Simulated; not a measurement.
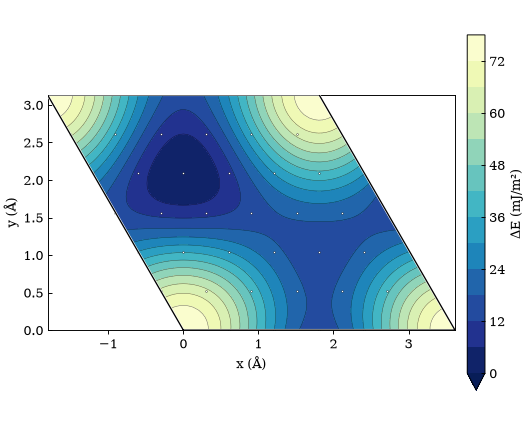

A bilayer of two HfS₂ sheets (1T type) (6 atoms in the cell). The upper layer of a bilayer is slid over the lower one; relaxed at each slide: nothing; the origin of the map has S4 above S3; the distance between the facing planes is held at 3.29 Å. Places are given modulo a cell vector. The map is drawn in real space over the plane of the slide. The grid has 6 × 6 points; 10 points were computed and 26 follow by symmetry. Energies: mJ/m², counted from the lowest grid point. At a held distance the lowest stacking need not be the one that binds best once the distance relaxes. This map comes from an electronic-structure code, DFT PBE+D3(BJ), scalar-relativistic, plane waves, PAW. Settings: cutoff 420 eV, k-mesh 9×9×1, gaussian smearing 0.05 eV, no spin polarisation.

Drawn: filled contours, dots at the grid points, the outline of one cell of the plane. Between grid points the surface is interpolated.

The lowest grid point is at (2/6, 4/6) of the cell vectors. A higher local minimum lies near (4/6, 2/6) of the cell vectors (15 mJ/m² above the lowest at that grid point). The highest grid point, (0/6, 0/6) of the cell vectors, lies 77 mJ/m² above the lowest. On the interpolated surface the easiest way out of the lowest well to the well at (4/6, 2/6) of the cell vectors passes a barrier of about 17 mJ/m². Facing atoms of the upper layer at the lowest point: S above S of a deeper plane, the Hf behind them above Hf; at the highest: S above S, the Hf behind them above S.

The scan is repeated with relaxation at each point (the heights of all atoms); all else is set up alike. 

Q: How does the landscape change?

A: The lowest place stays at (2/6, 4/6) of the cell vectors. The span from the lowest to the highest grid point grows from 77 to 112 mJ/m². The easiest pass out of the lowest well goes from about 17 to about 43 mJ/m² on the interpolated surfaces. Higher wells of the new map: (4/6, 2/6) of the cell vectors, 38 mJ/m² up (that grid point lay 15 mJ/m² up before). In the new map: facing atoms of the upper layer at the lowest point: S above S of a deeper plane, the Hf behind them above Hf; at the highest: S above S, the Hf behind them above S. The relaxed distance between the facing planes is 2.88 Å at the lowest and 3.42 Å at the highest point.

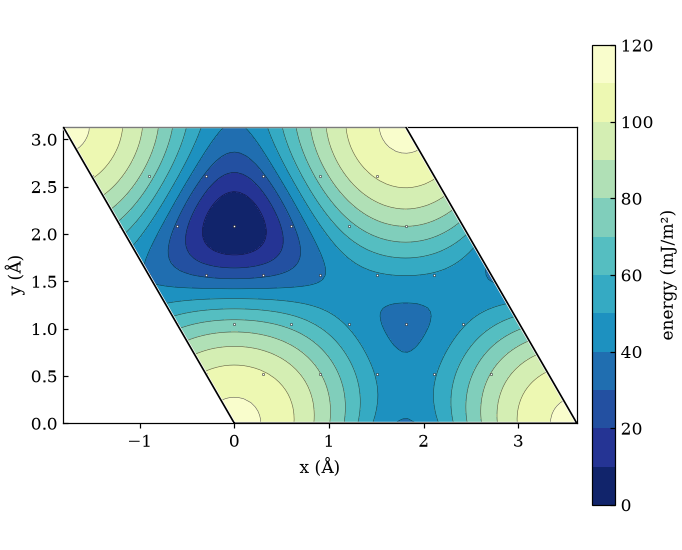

The map after the change, on a colour scale of its own. The picture shows filled contours, dots at the grid points, the outline of one cell of the plane. Between grid points the surface is interpolated.

PAW datasets: the set soft_1.

Of two timed runs behind this (inputs of 6 atoms), the shorter took 12 min of wall time and the longer 28 min, on one thread of Arm Neoverse N1 or Arm Neoverse V1. Launch command: `dft run input.yaml --threads 1 --pin off --max-ram 3072MiB --backend cpu --events-out ev --progress --plain --runs-dir out`. The hosts were shared, so the times are rough. The program was a development build.
